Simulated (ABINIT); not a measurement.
**Electronic-structure run, with input and output: BaTiO$_{3}$ (part 3 of 3)**

BaTiO$_{3}$ (5 atoms in the cell); Kohn-Sham DFT of a periodic cell, LDA, JTH PAW LDA v2.0, no spin polarisation (ABINIT 10.8.3); cutoff 625.86 eV, 7×7×7 k-mesh, fermi-dirac of 0.05 eV. The structure derives from an entry of the Crystallography Open Database.

Output, continued
```
  1.1306E-02  2.3903E-02  2.8172E-02  4.7480E-02  5.8036E-02  1.0547E-01
  1.1435E-01  1.1774E-01  2.6544E-01  2.8187E-01  2.8602E-01  3.6544E-01
  3.9648E-01  4.3333E-01  4.3802E-01  4.3982E-01  4.5621E-01  4.9655E-01
 Non-SCF case, kpt   12 (  0.50000  0.31073 -0.31073), residuals and eigenvalues=
  8.60E-12  9.87E-12  8.22E-12  8.42E-13  5.96E-12  9.02E-12  6.55E-12  2.46E-12
  9.01E-12  8.65E-12  8.47E-13  7.59E-13  2.94E-12  8.52E-12  1.90E-12  5.43E-12
  5.57E-12  5.87E-12  5.10E-12  4.49E-12  2.18E-12  3.32E-12  4.38E-12  1.11E-12
  2.76E-12  8.47E-12  5.22E-12  9.45E-12  2.07E-11  1.32E-09
 -1.9065E+00 -1.0483E+00 -1.0478E+00 -1.0475E+00 -7.6385E-01 -4.5153E-01
 -4.3924E-01 -4.3864E-01 -2.4361E-01 -2.3844E-01 -2.2919E-01 -1.3408E-02
  1.0908E-02  1.9427E-02  2.2768E-02  4.7368E-02  5.1794E-02  1.1407E-01
  1.2130E-01  1.2644E-01  2.7866E-01  2.8776E-01  2.9107E-01  3.8112E-01
  3.9976E-01  4.2347E-01  4.2903E-01  4.4100E-01  4.6245E-01  5.0398E-01
 Non-SCF case, kpt   13 (  0.50000  0.37288 -0.37288), residuals and eigenvalues=
  7.87E-12  8.69E-12  1.35E-12  1.27E-12  2.51E-12  6.10E-12  1.05E-12  1.51E-12
  3.69E-12  3.99E-12  3.39E-12  5.42E-13  6.38E-13  1.21E-12  7.01E-13  2.14E-12
  9.36E-13  5.55E-12  9.28E-12  6.12E-12  2.69E-12  8.72E-12  2.79E-12  4.22E-12
  6.10E-12  9.27E-12  1.70E-10  1.37E-11  3.48E-08  3.31E-07
 -1.9065E+00 -1.0483E+00 -1.0481E+00 -1.0478E+00 -7.6301E-01 -4.4381E-01
 -4.3821E-01 -4.3747E-01 -2.4864E-01 -2.4593E-01 -2.4038E-01 -1.7509E-02
  5.2475E-03  1.0736E-02  3.3573E-02  4.7776E-02  5.0087E-02  1.2455E-01
  1.2795E-01  1.3224E-01  2.8842E-01  2.9426E-01  2.9614E-01  3.8326E-01
  3.9362E-01  4.1128E-01  4.2495E-01  4.3586E-01  4.8676E-01  5.0990E-01
 Non-SCF case, kpt   14 (  0.50000  0.43502 -0.43502), residuals and eigenvalues=
  7.47E-12  8.04E-13  6.69E-12  6.73E-12  5.51E-12  5.88E-12  6.99E-12  4.38E-12
  2.51E-12  6.51E-12  9.77E-13  8.32E-13  1.51E-12  1.83E-12  3.10E-12  3.05E-12
  1.99E-12  3.38E-12  3.31E-12  1.19E-12  9.58E-12  9.15E-12  9.39E-12  7.07E-12
  5.94E-12  1.50E-12  5.45E-11  3.54E-10  3.87E-08  4.55E-09
 -1.9065E+00 -1.0483E+00 -1.0483E+00 -1.0480E+00 -7.6245E-01 -4.3829E-01
 -4.3702E-01 -4.3657E-01 -2.5193E-01 -2.5117E-01 -2.4930E-01 -2.2034E-02
  2.3417E-03  4.0776E-03  4.4193E-02  4.8373E-02  5.0284E-02  1.3297E-01
  1.3376E-01  1.3550E-01  2.9406E-01  2.9950E-01  3.0001E-01  3.7886E-01
  3.8343E-01  3.9399E-01  4.3262E-01  4.3593E-01  5.0760E-01  5.1486E-01
 Non-SCF case, kpt   15 (  0.50000  0.49717 -0.49717), residuals and eigenvalues=
  6.73E-12  8.09E-12  8.38E-12  1.11E-12  9.36E-12  2.75E-12  7.22E-12  4.99E-12
  3.14E-12  2.65E-12  8.53E-12  2.42E-12  9.90E-12  1.23E-12  3.70E-12  1.27E-12
  2.64E-12  5.76E-12  6.82E-12  9.43E-12  3.52E-12  4.53E-12  4.50E-12  9.96E-12
  1.25E-12  9.50E-12  2.26E-09  2.39E-08  1.47E-08  1.18E-04
 -1.9065E+00 -1.0483E+00 -1.0483E+00 -1.0480E+00 -7.6224E-01 -4.3661E-01
 -4.3612E-01 -4.3611E-01 -2.5314E-01 -2.5314E-01 -2.5289E-01 -2.4089E-02
  1.5531E-03  1.5565E-03  4.8713E-02  4.8722E-02  5.0389E-02  1.3627E-01
  1.3627E-01  1.3685E-01  2.9598E-01  3.0158E-01  3.0158E-01  3.7820E-01
  3.7821E-01  3.8518E-01  4.3637E-01  4.3638E-01  5.1689E-01  5.1696E-01

--- !ResultsGS
iteration_state: {dtset: 2, }
comment   : Summary of ground state results
lattice_vectors:
- [  5.3429485,   3.0847528,   4.3811288, ]
- [ -5.3429485,   3.0847528,   4.3811288, ]
- [  0.0000000,  -6.1695056,   4.3811288, ]
lattice_lengths: [   7.56684,    7.56684,    7.56684, ]
lattice_angles: [ 89.837,  89.837,  89.837, ] # degrees, (23, 13, 12)
lattice_volume:   4.3325005E+02
convergence: {deltae:  0.000E+00, res2:  0.000E+00, residm:  9.970E-12, diffor:  0.000E+00, }
etotal    :  -1.33509290E+02
entropy   :   0.00000000E+00
fermie    :   1.79436197E-01
cartesian_stress_tensor: null
pressure_GPa: null
xred      :
- [  0.0000E+00,   0.0000E+00,   0.0000E+00, Ba]
- [  4.8450E-01,   4.8450E-01,   4.8450E-01, Ti]
- [  5.0860E-01,   1.7500E-02,   5.0860E-01,  O]
- [  1.7500E-02,   5.0860E-01,   5.0860E-01,  O]
- [  5.0860E-01,   5.0860E-01,   1.7500E-02,  O]
cartesian_forces: null
force_length_stats: {min: null, max: null, mean: null, }
...

 Integrated electronic density in atomic spheres:
 ------------------------------------------------
 Atom  Sphere_radius  Integrated_density
    1        2.31519          6.52496443
    2        2.30803         10.42123687
    3        1.41465          4.54292549
    4        1.41465          4.54292549
    5        1.41465          4.54292549

================================================================================

 ----iterations are completed or convergence reached----

 Mean square residual over all n,k,spin=   46.010E-13; max=  99.695E-13
 reduced coordinates (array xred) for    5 atoms
       0.000000000000      0.000000000000      0.000000000000
       0.484499999999      0.484499999999      0.484499999999
       0.508599999995      0.017499999993      0.508599999995
       0.017499999993      0.508599999995      0.508599999995
       0.508599999995      0.508599999995      0.017499999993

 cartesian coordinates (angstrom) at end:
    1      0.00000000000000     0.00000000000000     0.00000000000000
    2     -0.00000000000000    -0.00000000005128     3.36978494010129
    3      1.38851974045309    -0.80166224594594     2.39884174577010
    4     -1.38851974045309    -0.80166224594594     2.39884174577010
    5     -0.00000000000000     1.60332449178238     2.39884174577010
 length scales=  1.000000000000  1.000000000000  1.000000000000 bohr
              =  0.529177210544  0.529177210544  0.529177210544 angstroms
 Eigenvalues (   eV  ) for nkpt=  15  k points:
 kpt#   1, nband= 30, wtk=  1.00000, kpt=  0.0000  0.0000  0.0000 (reduced coord)
 -51.88110  -28.47734  -28.47734  -28.46932  -21.00480  -12.81164  -12.10575  -12.10575
  -6.14370   -6.14370   -6.14081    1.51416    1.51746    1.51746    2.39222    2.39222
   2.63827    3.18724    3.33526    3.33526    6.03901    6.03901    6.18818    8.26482
   8.26482    8.66061    8.66061   10.88894   12.30136   12.31217
 kpt#   2, nband= 30, wtk=  1.00000, kpt=  0.0833  0.0000  0.0000 (reduced coord)
 -51.88102  -28.48018  -28.47719  -28.47010  -20.99697  -12.81444  -12.10337  -12.10312
  -6.13293   -6.13110   -6.11156    1.38862    1.49675    1.50002    2.30048    2.31464
   2.59078    3.04630    3.30313    3.33875    6.04948    6.15413    6.23711    8.26401
   8.45472    8.79952    8.80058   11.05943   12.28390   12.38677
 kpt#   3, nband= 30, wtk=  1.00000, kpt=  0.1667  0.0000  0.0000 (reduced coord)
 -51.88080  -28.48954  -28.47679  -28.47059  -20.97546  -12.83615  -12.09595  -12.08015
  -6.10316   -6.10054   -6.02806    1.05599    1.42907    1.43883    2.09851    2.13558
   2.45246    2.78087    3.21700    3.22757    6.09021    6.42785    6.45535    8.26170
   8.87889    9.17377    9.19839   11.54838   12.21880   12.59860
 kpt#   4, nband= 30, wtk=  1.00000, kpt=  0.2500  0.0000  0.0000 (reduced coord)
 -51.88050  -28.50317  -28.47624  -28.47037  -20.94573  -12.89308  -12.08611  -12.01481
  -6.06159   -6.05787   -5.91522    0.62164    1.30844    1.32293    1.89204    1.94880
   2.27514    2.47829    3.05423    3.10486    6.13622    6.76188    6.84471    8.25696
   9.31949    9.68151    9.78914   12.12860   12.28746   12.88705
 kpt#   5, nband= 30, wtk=  1.00000, kpt=  0.3333  0.0000  0.0000 (reduced coord)
 -51.88020  -28.51694  -28.47568  -28.46995  -20.91560  -12.97061  -12.07623  -11.92143
  -6.01894   -6.01393   -5.80356    0.20604    1.16050    1.17542    1.72861    1.78810
   2.12643    2.23162    2.89940    2.99995    6.17769    7.12428    7.22020    8.24806
   9.65938   10.19713   10.45713   12.04196   13.02095   13.17132
 kpt#   6, nband= 30, wtk=  1.00000, kpt=  0.4167  0.0000  0.0000 (reduced coord)
 -51.87998  -28.52702  -28.47528  -28.46959  -20.89326  -13.03502  -12.06896  -11.84058
  -5.98698   -5.98090   -5.72237   -0.08866    1.04216    1.05590    1.61927    1.65570
   2.03863    2.10242    2.79668    2.92780    6.20791    7.39782    7.49417    8.23524
   9.86060   10.58715   11.01742   11.97759   13.29145   13.35753
 kpt#   7, nband= 30, wtk=  1.00000, kpt=  0.5000  0.0000  0.0000 (reduced coord)
 -51.87990  -28.53070  -28.47513  -28.46945  -20.88503  -13.05966  -12.06628  -11.80889
  -5.97512   -5.96861   -5.69275   -0.19483    0.99781    1.01100    1.57983    1.60122
   2.01080    2.06685    2.76085    2.90234    6.21910    7.49952    7.59638    8.22760
   9.92540   10.73399   11.24286   11.95395   13.37347   13.42650
 kpt#   8, nband= 30, wtk=  1.00000, kpt=  0.5000  0.0621 -0.0621 (reduced coord)
 -51.87981  -28.53042  -28.47718  -28.47134  -20.87945  -13.02096  -12.05958  -11.82730
  -6.01174   -5.93795   -5.73383   -0.20840    0.93657    1.03707    1.27168    1.50276
   2.18215    2.32723    2.53529    2.97285    6.27454    7.49251    7.59797    8.39978
  10.01602   10.81463   11.36640   12.09258   13.17442   13.42009
 kpt#   9, nband= 30, wtk=  1.00000, kpt=  0.5000  0.1243 -0.1243 (reduced coord)
 -51.87955  -28.52964  -28.48297  -28.47673  -20.86360  -12.90868  -12.04028  -11.87257
  -6.12292   -5.87113   -5.85241   -0.23907    0.69123    0.98293    1.02790    1.39036
   2.17192    2.52630    2.65715    2.90899    6.47912    7.50165    7.61527    8.82970
  10.24959   11.05367   11.59000   12.52887   12.81898   13.22589
 kpt#  10, nband= 30, wtk=  1.00000, kpt=  0.5000  0.1864 -0.1864 (reduced coord)
 -51.87917  -28.52853  -28.49151  -28.48483  -20.84006  -12.73441  -12.01091  -11.92141
  -6.28215   -6.03518   -5.85828   -0.26857    0.38646    0.84903    0.92902    1.32719
   1.85239    2.80158    2.87031    2.92644    6.82543    7.55698    7.67530    9.38114
  10.53965   11.43928   11.76323   12.36862   12.86352   13.11681
 kpt#  11, nband= 30, wtk=  1.00000, kpt=  0.5000  0.2486 -0.2486 (reduced coord)
 -51.87871  -28.52734  -28.50140  -28.49440  -20.81257  -12.51779  -11.97607  -11.95023
  -6.46010   -6.25752   -5.98039   -0.30123    0.30766    0.65043    0.76659    1.29200
   1.57923    2.87001    3.11173    3.20393    7.22290    7.67002    7.78295    9.94422
  10.78885   11.79144   11.91915   11.96820   12.41405   13.51176
 kpt#  12, nband= 30, wtk=  1.00000, kpt=  0.5000  0.3107 -0.3107 (reduced coord)
 -51.87826  -28.52635  -28.51110  -28.50393  -20.78537  -12.28672  -11.95235  -11.93587
  -6.62884   -6.48819   -6.23657   -0.36484    0.29684    0.52864    0.61955    1.28895
   1.40938    3.10393    3.30073    3.44052    7.58273    7.83037    7.92052   10.37081
  10.87811   11.52326   11.67441   12.00020   12.58390   13.71405
 kpt#  13, nband= 30, wtk=  1.00000, kpt=  0.5000  0.3729 -0.3729 (reduced coord)
 -51.87787  -28.52586  -28.51919  -28.51181  -20.76253  -12.07661  -11.92426  -11.90413
  -6.76588   -6.69203   -6.54102   -0.47644    0.14279    0.29215    0.91358    1.30005
   1.36294    3.38908    3.48171    3.59856    7.84821    8.00722    8.05841   10.42908
  10.71087   11.19136   11.56351   11.86041   13.24548   13.87503
 kpt#  14, nband= 30, wtk=  1.00000, kpt=  0.5000  0.4350 -0.4350 (reduced coord)
 -51.87761  -28.52612  -28.52456  -28.51662  -20.74725  -11.92641  -11.89202  -11.87964
  -6.85539   -6.83463   -6.78381   -0.59958    0.06372    0.11096    1.20254    1.31630
   1.36830    3.61829    3.63993    3.68702    8.00177    8.14991    8.16380   10.30924
  10.43367   10.72109   11.77228   11.86230   13.81263   14.01016
 kpt#  15, nband= 30, wtk=  1.00000, kpt=  0.5000  0.4972 -0.4972 (reduced coord)
 -51.87751  -28.52653  -28.52653  -28.51811  -20.74160  -11.88072  -11.86737  -11.86729
  -6.88819   -6.88816   -6.88161   -0.65549    0.04226    0.04235    1.32555    1.32579
   1.37115    3.70816    3.70823    3.72398    8.05412    8.20640    8.20642   10.29126
  10.29164   10.48133   11.87422   11.87440   14.06525   14.06719

== END DATASET(S) ==============================================================
================================================================================

 -outvars: echo values of variables after computation  --------
            acell      1.0000000000E+00  1.0000000000E+00  1.0000000000E+00 Bohr
           etotal1    -1.3350929005E+02
            fcart1    -6.3291084873E-20 -1.6458006331E-19 -2.9344150913E-03
                       6.4611963625E-21  7.9713265498E-20 -1.2523290487E-04
                      -1.3610271867E-04  7.8578941266E-05  1.0198826654E-03
                       1.3610271867E-04  7.8578941266E-05  1.0198826654E-03
                       1.1600440815E-20 -1.5715788253E-04  1.0198826654E-03
            rprim      5.3429485438E+00  3.0847527799E+00  4.3811287513E+00
                      -5.3429485438E+00  3.0847527799E+00  4.3811287513E+00
                       0.0000000000E+00 -6.1695055600E+00  4.3811287513E+00
           strten1     1.6249178081E-04  1.6249178169E-04  1.6467158002E-04
                       3.2923610888E-13  0.0000000000E+00  0.0000000000E+00
           xangst      0.0000000000E+00  0.0000000000E+00  0.0000000000E+00
                      -2.5932716577E-17 -5.1277330085E-11  3.3697849401E+00
                       1.3885197405E+00 -8.0166224595E-01  2.3988417458E+00
                      -1.3885197405E+00 -8.0166224595E-01  2.3988417458E+00
                      -2.9764253078E-17  1.6033244918E+00  2.3988417458E+00
             xred      0.0000000000E+00  0.0000000000E+00  0.0000000000E+00
                       4.8450000000E-01  4.8450000000E-01  4.8450000000E-01
                       5.0860000000E-01  1.7499999993E-02  5.0860000000E-01
                       1.7499999993E-02  5.0860000000E-01  5.0860000000E-01
                       5.0860000000E-01  5.0860000000E-01  1.7499999993E-02
 Calculation completed.
```

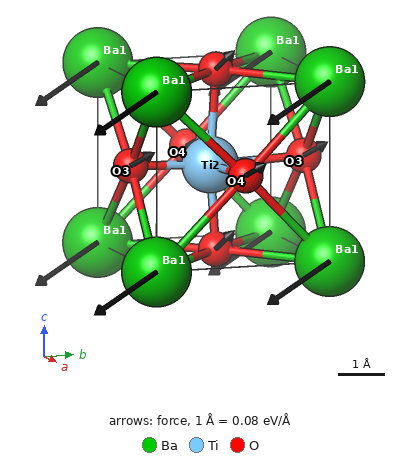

Forces on the atoms as black arrows (ball-and-stick view of the cell of the calculation, seen slightly off an axis; atoms are numbered from 1 in the order of the input); the smallest are left out. The largest act on Ba1 (0.15 eV/Å); all 3 O atoms (0.05 eV/Å). The geometry is not a stationary point of this energy.

The run was set up as follows.

The input
```
# Datasets: ground state, then fixed potential
ndtset 2

# Pseudopotentials
pp_dirpath "./"
pseudos "Ba.LDA_PW-JTH.xml, Ti.LDA_PW-JTH.xml, O.LDA_PW-JTH.xml"

# Structure
acell 3*1.0
rprim
     5.3429485438     3.0847527799     4.3811287513
    -5.3429485438     3.0847527799     4.3811287513
     0.0000000000    -6.1695055600     4.3811287513
ntypat 3
znucl 56 22 8
natom 5
typat 1 2 3 3 3
xcart
     0.0000000000     0.0000000000     0.0000000000
     0.0000000000    -0.0000000001     6.3679706400
     2.6239220299    -1.5149220903     4.5331539189
    -2.6239220299    -1.5149220903     4.5331539189
     0.0000000000     3.0298441804     4.5331539189

# Plane-wave basis
ecut 23.0
pawecutdg 45.0

# Exchange and correlation
ixc 7

# Bands and occupations
occopt 3
tsmear 0.00183747

# SCF cycle
nstep 100

# Output
iomode 3
prtwf 0
prteig 0
prtebands 0
enunit 1
prtden1 1

# Dataset 1
kptopt1 1
ngkpt1 7 7 7
nshiftk1 1
shiftk1 0.0 0.0 0.0
nband1 24
tolvrs1 1.0e-9

# Dataset 2: bands along G-L-B1
iscf2 -2
getden2 1
nband2 30
nbdbuf2 4
tolwfr2 1.0e-11
kptopt2 -2
ndivsm2 6
prteig2 1
prtvol2 -3
kptbounds2
     0.0000000000     0.0000000000     0.0000000000
     0.5000000000     0.0000000000     0.0000000000
     0.5000000000     0.4971712123    -0.4971712123
```

Command:
```bash
abinit run.abi > log 2>&1
```

Summary

| quantity | value |
| --- | --- |
| outcome | converged |
| space group (tolerance 0.01 Å) | R3m (160) |
| electrons treated | 40 |
| free energy | −3632.9729 eV |
| Fermi energy | 4.883 eV |
| gap on the k-point mesh | 2.38 eV |
| gap on the band path | 2.32 eV |
| pressure | −4.80 GPa |
| largest force (length of the vector) | 0.151 eV/Å |
| hardware | 1 thread of Intel Xeon @ 2.50GHz (Skylake/Cascade Lake), 189 GiB of memory available, shared host |

Notes

Points of doubt noted for this run: jth ba apart from other sets.
